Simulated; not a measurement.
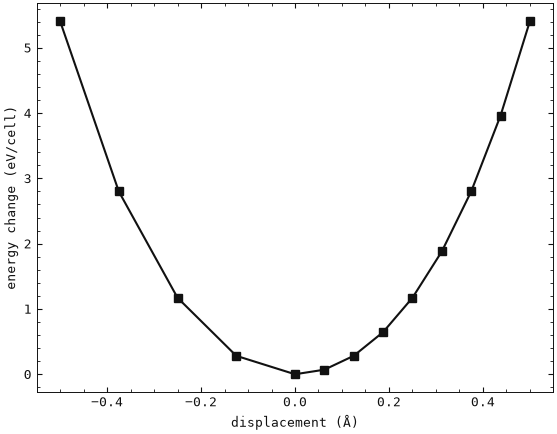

The figure shows the energy change against displacement for SnO₂, space group P6_3/mmc (No. 194).

Structure:
```yaml
crystal:
  lattice:
    - [3.21157, 0.00000, 0.00000]
    - [-1.60579, 2.78130, 0.00000]
    - [0.00000, 0.00000, 10.34276]
  atoms:
    - { symbol: Sn, position: [0.00000, 0.00000, 0.50000] }
    - { symbol: Sn, position: [0.00000, 0.00000, 0.00000] }
    - { symbol: O, position: [0.66667, 0.33333, 0.40187] }
    - { symbol: O, position: [0.66667, 0.33333, 0.09813] }
    - { symbol: O, position: [0.33333, 0.66667, 0.59813] }
    - { symbol: O, position: [0.33333, 0.66667, 0.90187] }
```

Computed with an electronic-structure code: all atoms of one element of a crystal moved along a line, all else fixed, by plane-wave density functional theory with PAW datasets, free energies less that of the undisturbed cell, pressure positive in compression; scalar-relativistic. Level: PBE with D3(BJ), no spin polarisation.

```csv
setting,value
wave cutoff,420 eV
k mesh,12×12×4
occupations,Gaussian
smearing width,0.05 eV
k shift,"(0, 0, 0) (mesh steps)"
start,relaxed
moved element,O
direction,"(0, -0.6744, 0.7383) (Cartesian unit vector)"
```

The points at displacement −0.375, −0.125, 0.25 and 0.5 follow from computed ones by symmetry.

From this curve and the settings, what does the calculation give for the force along the direction (sum over moved atoms), pressure and gap on the k mesh at the same points?

The force along the direction (sum over moved atoms) falls from 25.7 eV/Å at displacement −0.5000 Å to −25.7 eV/Å at 0.5000 Å, and changes sign near 0.00 Å. The pressure goes from 20.4 GPa at displacement −0.5000 Å to 20.4 GPa at 0.5000 Å, not monotonically, with a low of 0.0 GPa at 0.0000 Å. The gap on the k mesh stays open and runs from 0.756 eV at displacement −0.5000 Å to 0.756 eV at 0.5000 Å, with its largest value, 2.084 eV, at 0.0000 Å.

```csv
displacement (Å),force along the direction (sum over moved atoms) (eV/Å),pressure (GPa),gap on the k mesh (eV)
-0.5000,25.7,20.4,0.756
-0.3750,16.5,10.7,1.317
-0.2500,9.8,4.5,1.867
-0.1250,4.6,1.1,2.024
0.0000,0.0,0.0,2.084
0.0625,-2.2,0.3,2.068
0.1250,-4.6,1.1,2.024
0.1875,-7.1,2.5,1.955
0.2500,-9.8,4.5,1.867
0.3125,-12.9,7.3,1.618
0.3750,-16.5,10.7,1.317
0.4375,-20.7,15.1,1.029
0.5000,-25.7,20.4,0.756
```

Timing: 9 of the runs behind this (PBE+D3(BJ) single point; inputs of 6 atoms) took 11 to 58 s of wall time each (median 42 s), on one thread of Arm Neoverse V1. Launch command: `dft run input.yaml --threads 1 --pin off --max-ram 2560MiB --backend cpu --events-out ev --progress --plain --runs-dir out`. The hosts were shared with other jobs. The program was a development build.
